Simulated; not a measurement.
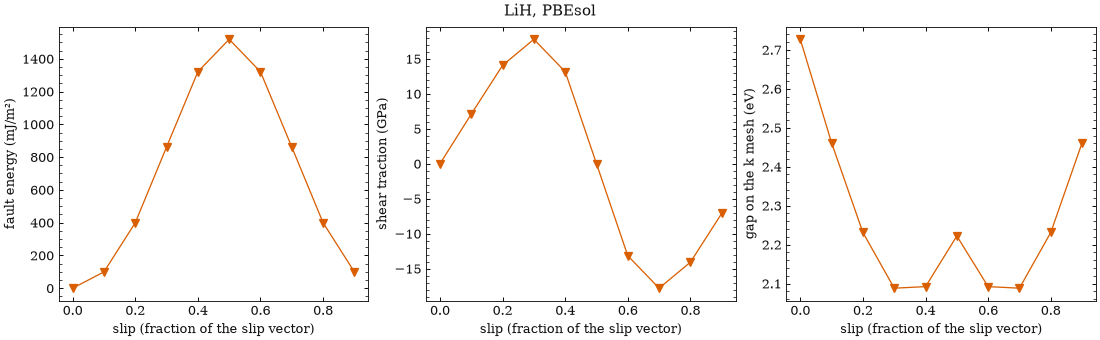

The picture above shows the fault energy, shear traction and gap on the k mesh against slip for LiH, space group Fm-3m (No. 225).

Starting cell:
```xyz
16
Lattice="3.9791 0.0000 0.0000 0.0000 1.9896 -1.9896 0.0000 7.9583 7.9583" Properties=species:S:1:pos:R:3 pbc="T T T"
Li    0.0000    1.4922    1.4922
Li    1.9896    3.4818    1.4922
Li    0.0000    3.4818    3.4818
Li    1.9896    5.4713    3.4818
Li    0.0000    5.4713    5.4713
Li    1.9896    7.4609    5.4713
Li    0.0000    7.4609    7.4609
Li    1.9896    1.4922   -0.4974
H     1.9896    1.4922    1.4922
H     0.0000    3.4818    1.4922
H     1.9896    3.4818    3.4818
H     0.0000    5.4713    3.4818
H     1.9896    5.4713    5.4713
H     0.0000    7.4609    5.4713
H     1.9896    7.4609    7.4609
H     0.0000    1.4922   -0.4974
```

Calculation: rigid slide of a crystal across a plane by tilting cell vector c, one fault a cell, unrelaxed, by plane-wave density functional theory with PAW datasets, free energies less that of the undisturbed cell; scalar-relativistic. Level: PBEsol, no spin polarisation.

wave cutoff 420 eV; k mesh 6×8×2; occupations Gaussian; smearing width 0.05 eV; k shift (0, 0, 0) (mesh steps); start relaxed; height of the cut 0 (fraction of cell vector c); slip vector (0, 1) (multiples of cell vectors a and b).

The points at slip 0.6, 0.7, 0.8 and 0.9 follow from computed ones by symmetry.

> How high is the barrier to slip, and is there a metastable fault?

The highest fault energy among the points, a lower bound to the barrier to rigid slip along this vector, is 1520 mJ/m² at slip 0.5; no local minimum, hence no metastable fault, shows among the points.

> How does the shear traction vary with slip?

It goes from 0.00 GPa at slip 0.0 to −7.10 GPa at 0.9, not monotonically, with a high of 17.79 GPa at 0.3 and a low of −17.79 GPa at 0.7.

> Does the gap close anywhere in the range?

It stays open and runs from 2.727 eV at slip 0.0 to 2.461 eV at 0.9, with its least value, 2.088 eV, at 0.3.

Cost: 6 of the runs behind this (PBEsol single point; inputs of 16 atoms) took 3 to 3.8 s of wall time each (median 3.1 s), on 2 threads of Intel Xeon at 2.6 GHz (Ice Lake). Launch command: `dft run input.yaml --threads 2 --pin off --max-ram 5120MiB --backend cpu --events-out ev --progress --plain --runs-dir out`. The hosts were shared with other jobs. The program was a development build.
